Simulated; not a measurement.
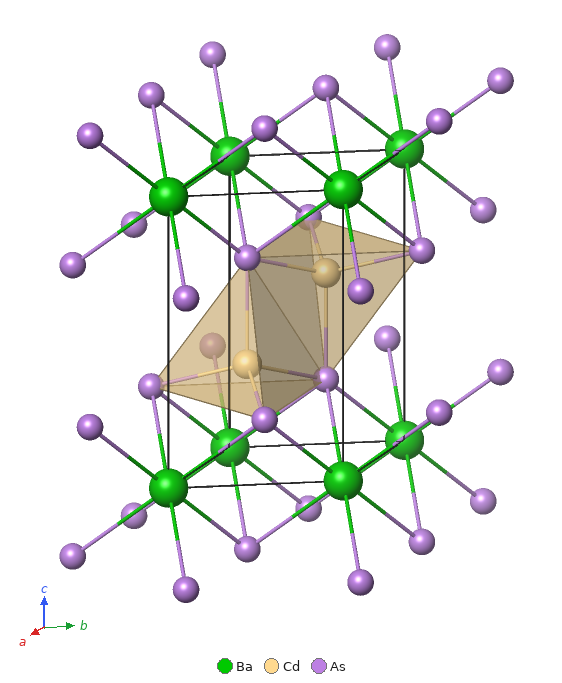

Polyhedral drawing of the structure, looking slightly off an axis. The edges of the unit cell are marked. Some neighbours outside the box are added.

BaCd₂As₂, a = 4.549 Å, b = 4.559 Å, c = 7.734 Å, α = 90.00°, β = 90.00°, γ = 119.93°. Strictly the space group is C2/m (No. 12, within 0.01 Å). It is a distorted form of a primitive hexagonal structure, space group P-3m1 (No. 164) within 0.25 Å: CaAl₂Si₂ type. Provenance: a structure listed in the Materials Project. The cell was then strained or its atoms displaced on purpose. The program was used for an electronic-structure calculation on it.

This one geometry was computed with an electronic-structure code (DFT, plane waves, PAW) at three levels of theory: HSE06, PBE and r2SCAN. It was relaxed with r2SCAN and then strained.

Q: How does the band gap change with the level of theory?

A: PBE: a gap of 0.24 eV, direct; r2SCAN: a gap of 0.70 eV, indirect, though the smallest direct gap is only 6 meV larger; HSE06: a gap of 0.90 eV, direct.

Q: Collect the results in a table.

A:
| level | cutoff (eV) | k-mesh of the run's cell | gap (eV) | pressure (GPa) |
| --- | --- | --- | --- | --- |
| HSE06 | 420 | 6×6×2 | 0.90 | -0.1 |
| PBE | 420 | 6×6×4 | 0.24 | 0.8 |
| r2SCAN | 500 | 6×6×4 | 0.70 | -0.2 |

Gaps are taken on the k-mesh, the band path or extra points of each run.

Wall-clock times with 5 atoms in the input: PBE single point, 11 s; r2SCAN single point, 20 s; HSE06 single point, 4.5 min. They ran on 4 threads of Arm Neoverse N1. Launch command: `dft run input.yaml --threads 4 --pin off --max-ram 4608MiB --backend cpu --events-out ev --progress --plain --runs-dir out`. The times give a sense of scale, and aren't a controlled comparison. The hosts were shared, so the times are rough. The program was a development build.
